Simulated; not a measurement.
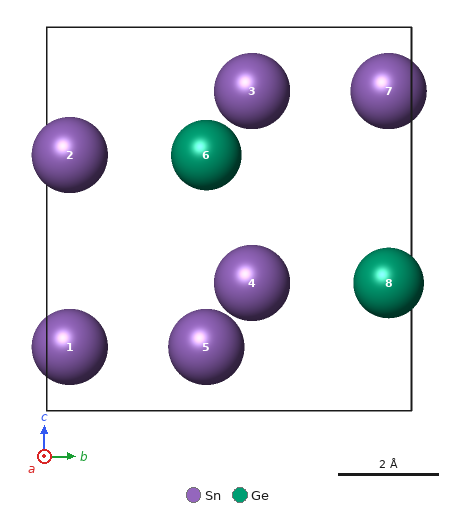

Starting structure of a crystal of Sn₃Ge (set up in Pmc2_1). A spheres-only model of the cell of the calculation, seen along the a axis.

Case: 6 of 8 Ge sites taken by Sn, cell and atoms relaxed.

These are results of DFT PBEsol, scalar-relativistic, plane waves, PAW, not measurements.

Input
```yaml
crystal:
  lattice:
    - [2.2285534763, 3.8599678484, 0.0]
    - [0.0, 0.0, 7.3342990116]
    - [6.6856604291, -3.8599678484, 0.0]
  atoms:
    - { symbol: Sn, position: [0.5, 0.0627302569, 0.1666666667] }
    - { symbol: Sn, position: [0.0, 0.0627302569, 0.6666666667] }
    - { symbol: Sn, position: [0.5, 0.5627302569, 0.8333333333] }
    - { symbol: Sn, position: [0.0, 0.5627302569, 0.3333333333] }
    - { symbol: Sn, position: [0.5, 0.4372697431, 0.1666666667] }
    - { symbol: Ge, position: [0.0, 0.4372697431, 0.6666666667] }
    - { symbol: Sn, position: [0.5, 0.9372697431, 0.8333333333] }
    - { symbol: Ge, position: [0.0, 0.9372697431, 0.3333333333] }
basis:
  ecutwfc: 420
kpoints:
  mp_grid: { grid: [8, 6, 6] }
hamiltonian:
  xc: pbesol
scf:
  occupations: { method: gaussian, width: 0.1 }
output:
  forces: true
  stress: true
  eigenvalues: true
relax:
  adjacent_minimum: "off"
  f_tol: 0.015
  max_steps: 60
  cell: { stress_tol: 0.15 }
```

Command:
```bash
dft run input.yaml --threads 1 --pin off --max-ram 2560MiB --backend cpu --events-out ev --progress --plain --runs-dir out
```

### Predict the outcome.

The largest moves relative to the cell, 0.14 Å, are those of Sn2 and Sn4. Sn2 goes along [0 1 −1]. Largest moves by element: Sn 0.14 Å, Ge 0.02 Å. Cell: a 4.457 → 4.460 Å (+0.1 %), b 7.334 → 7.335 Å (0.0 %), c 7.720 → 7.738 Å (+0.2 %). Volume +0.3 %. Near-neighbour distances that change, for instance: Sn1–Sn7 2.733 → 2.824 Å, Sn1–Sn5 2.747 → 2.832 Å, Sn2–Ge8 2.733 → 2.648 Å, Sn2–Ge6 2.747 → 2.667 Å. Among the angles between lasting bonds that change: Ge6–Sn2–Ge8 109.7° → 114.0°, Sn7–Sn2–Sn7 109.3° → 105.5°, Ge6–Sn3–Ge6 109.3° → 112.8°. The space group stays Pmc2_1 (No. 26). The energy falls by 36.4 meV per atom in 3 accepted moves (4 points after the start). Largest force component: 0.8 eV/Å at the start, 0.0095 eV/Å at the end. The pressure goes from 0.60 to −0.04 GPa. At 1 point the geometry stayed and the basis and grid were re-selected for the new cell (energy shift of less than 0.05 meV per atom at most each time).

After the run, drawn alike:

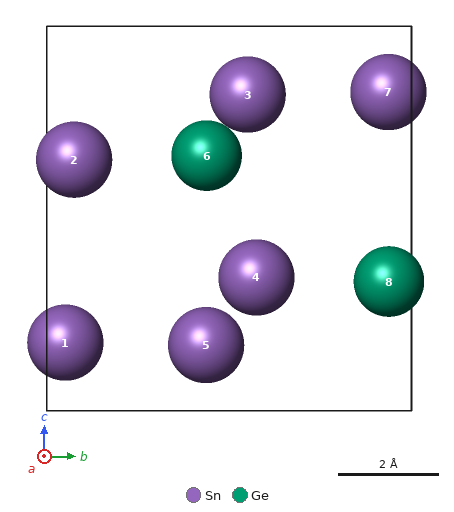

The PBEsol cell relaxation behind this (8 atoms in its input) needed 6.1 min of wall time on one thread of Intel Xeon 6975P-C (Granite Rapids), with a peak memory of 1.2 GiB. The host was shared, and the program was a development build.
